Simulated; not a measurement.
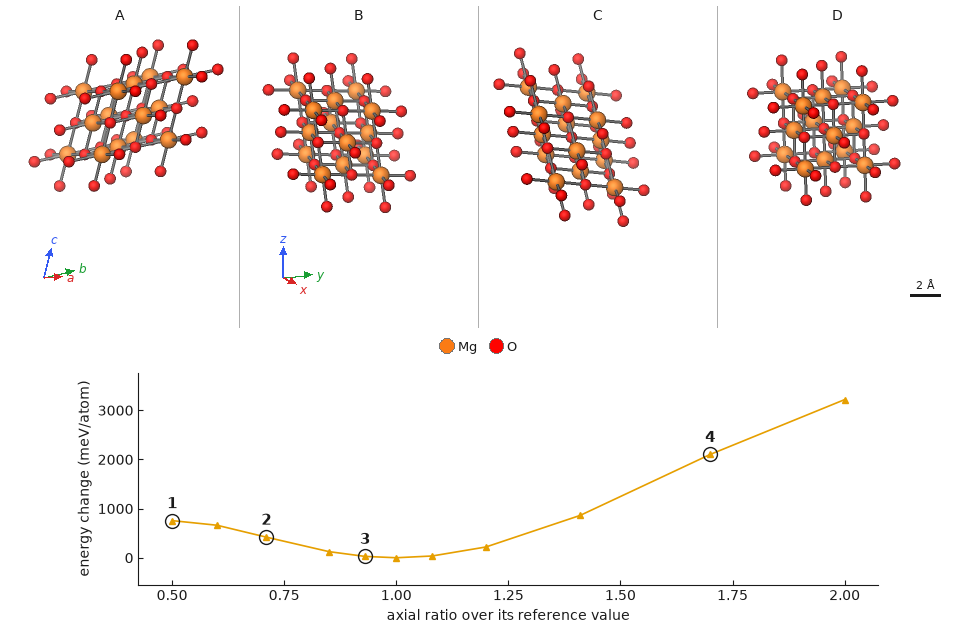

A scan of crystalline MgO (Fm-3m): the ratio of the cell's length along [111] to its lengths across, counted as 1 for the reference, is changed at fixed volume (a trigonal path), with the atoms kept at their fractional coordinates. x, y and z are the Cartesian axes of the input. The frames are shuffled; the numbered points of the plot belong to them. The picture is a ball-and-stick view of the conventional cell (4 times the calculation's cell), seen slightly off an axis. Lengths and directions refer to the drawn axes.

Method: DFT PBE, scalar-relativistic, plane waves, PAW. Settings: plane-wave cutoff 420 eV; k-point mesh 10 × 10 × 10; occupations gaussian; smearing width 0.05 eV; no spin polarisation. Energies (free energies at the smearing named) are counted from the cell as listed in its source, which wasn't relaxed.

### Which frame belongs to which numbered point?

Point 1 is frame C (the relative ratio 0.50, 755 meV/atom); 2 is frame B (the relative ratio 0.71, 420 meV/atom); 3 is frame D (the relative ratio 0.93, 28 meV/atom); 4 is frame A (the relative ratio 1.70, 2101 meV/atom). Of the computed points the lowest is at the relative ratio 1.00, 0 meV/atom. At the ends of the scan the energy is 755 meV/atom (0.50) and 3217 meV/atom (2.00). The unrelaxed reference is under a pressure of −1.7 GPa. The distortion takes the space group from Fm-3m to R-3m, except for Pm-3m at 0.50. At the relative ratio 2.00 the cell of the drawing goes a 4.270 → 4.793 Å, b 4.270 → 4.793 Å, c 4.270 → 4.793 Å, α 90.0° → 60.0°, β 90.0° → 60.0°, γ 90.0° → 60.0°. The band gap on the mesh, 4.35 eV in the reference, closes at 1.70, 2.00.

Cost: 11 of the runs behind this (PBE single point; inputs of 2 atoms) took 0.63 to 1.8 s of wall time each (median 1.1 s), on one thread of Intel Xeon Platinum 8488C (Sapphire Rapids). Launch command: `dft run input.yaml --threads 1 --pin off --max-ram 2560MiB --backend cpu --events-out ev --progress --plain --runs-dir out`. The hosts were shared, so the times are rough. The program was a development build.
